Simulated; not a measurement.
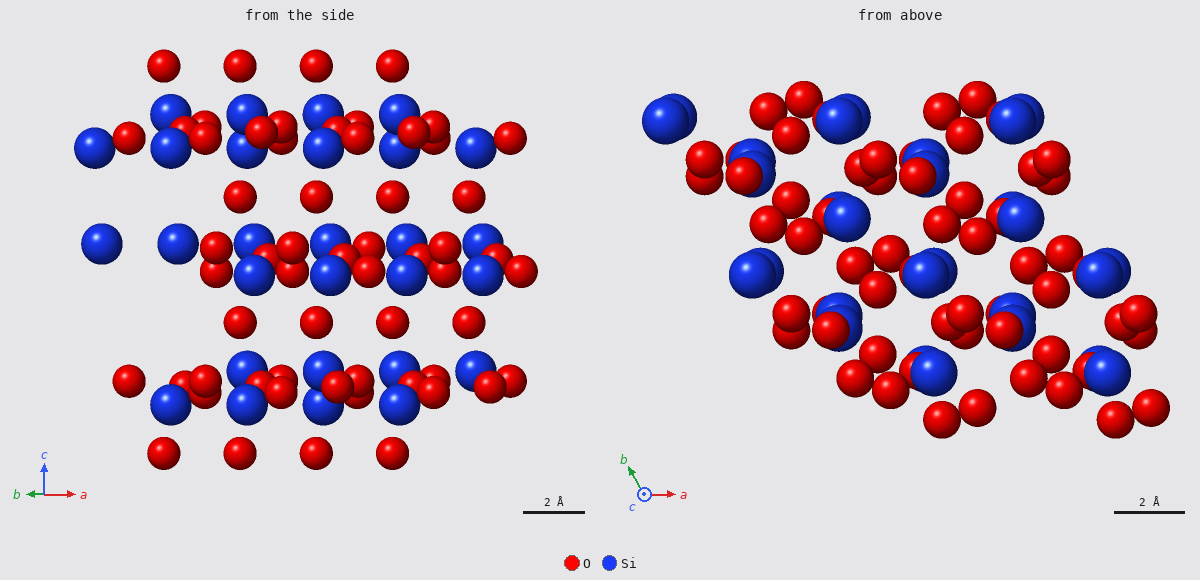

A spheres-only picture of a periodic slab, seen from the side and from above. The surface normal points up in side views; the vacuum is left out. 2×2 cells are drawn in the plane, with atoms at the edges repeated.

The cell holds 6 Si, 13 O. The slab was cut from bulk SiO2 (I-42d).

Which elements lie outermost on each side?

Answer. The top face ends in O, the bottom face in O.

What is the slab's thickness, atom centre to atom centre?

Answer. About 13 Å from the lowest to the highest atom.

What facet is shown?

Answer. (1 0 1).

The cell started as a structure based on an entry of the Crystallography Open Database, from which, or from its relaxed cell, a slab was cut. The atoms were relaxed in a fixed cell with DFT PBE, scalar-relativistic, plane waves, PAW.

Cost: the PBE relaxation behind this (19 atoms in its input) needed 15 min of wall time on 2 threads of Arm Neoverse V1, with a peak memory of 1.4 GiB. The host was shared with other jobs. The program was a development build.
